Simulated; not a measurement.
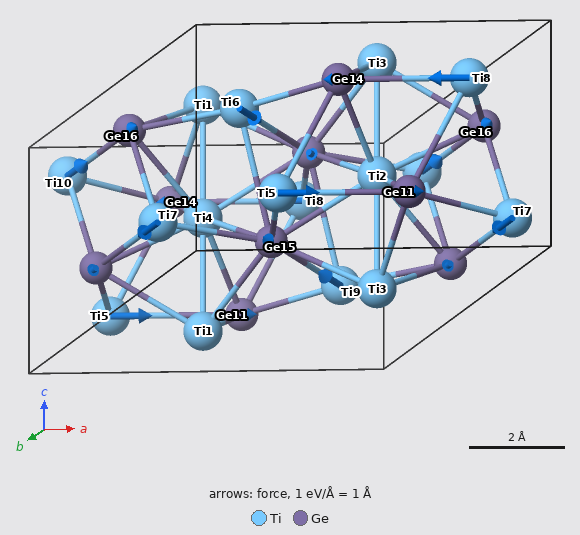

Starting geometry of crystalline Ti5Ge3 (set up in P6_3/mcm) with the computed forces as blue arrows. A ball-and-stick model of the cell of the calculation, seen from a free direction.

These are results of an electronic-structure code, DFT, PBE, plane-wave PAW, default files, scalar-relativistic, not measurements. (plane-wave cutoff 420 eV; k-point mesh 6 × 6 × 7; occupations fermi dirac; smearing width 0.05 eV; no spin polarisation; atoms relaxed in a fixed cell; force threshold 0.02 eV/Å; at most 60 steps)

**Is this structure relaxed? If not, where do the atoms go?**

It isn't relaxed: the largest force vector, on Ti atoms, is 0.89 eV/Å. The atoms end up moving mostly along the starting forces (cosine between the two patterns 0.99). The largest moves, 0.15 Å, are those of Ti atoms. By element the largest moves are Ti 0.15 Å, Ge 0.08 Å. The lattice vectors keep their values. Some distances before and after: Ti–Ti 3.003 → 3.262 Å, Ge–Ti 2.909 → 2.817 Å, Ti–Ti 3.253 → 3.161 Å, Ti–Ti 3.134 → 3.220 Å. Among the angles between lasting bonds that change: Ge–Ti–Ge 170.1° → 161.5°, Ge–Ti–Ge 127.7° → 136.0°, Ge–Ti–Ge 94.9° → 99.2°. The space group stays P6_3/mcm (No. 193). Over 3 accepted moves (4 points after the start) the energy falls by 0.483 eV per cell of the calculation. Largest force component: 0.89 eV/Å at the start, 0.004 eV/Å at the end. 1 step only repeated the SCF at the same geometry. Cost: 46 s on 4 threads of Intel(R) Xeon(R) Platinum 8375C CPU @ 2.90GHz (Ice Lake), on a shared host, peak memory 1.6 GiB.
